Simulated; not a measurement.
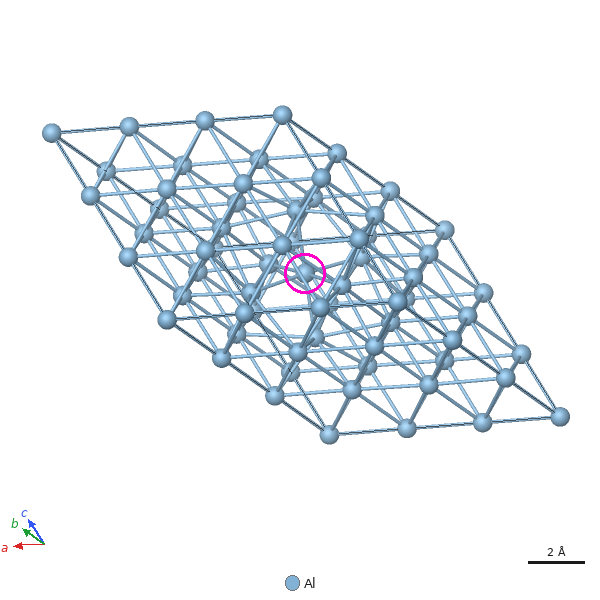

The image is a ball-and-stick drawing of a crystal, viewed from a general direction. The frame is the supercell; atoms at its boundary are shown with their periodic copies. The host is Al, in a cell of 27 sites, and the cell is neutral. A ring marks the defect's site.

> Spot the defect.

An interstitial aluminium atom. It is bonded to six Al in an octahedral arrangement at about 2.4 Å.

The atoms were relaxed in the host's cell with DFT PBE, scalar-relativistic, plane waves, PAW.

Cost: the PBE relaxation behind this (28 atoms in its input) took 3.9 min of wall time on 4 threads of Arm Neoverse V1, with a peak memory of 1.5 GiB. The machine was shared, and the program was a development build.
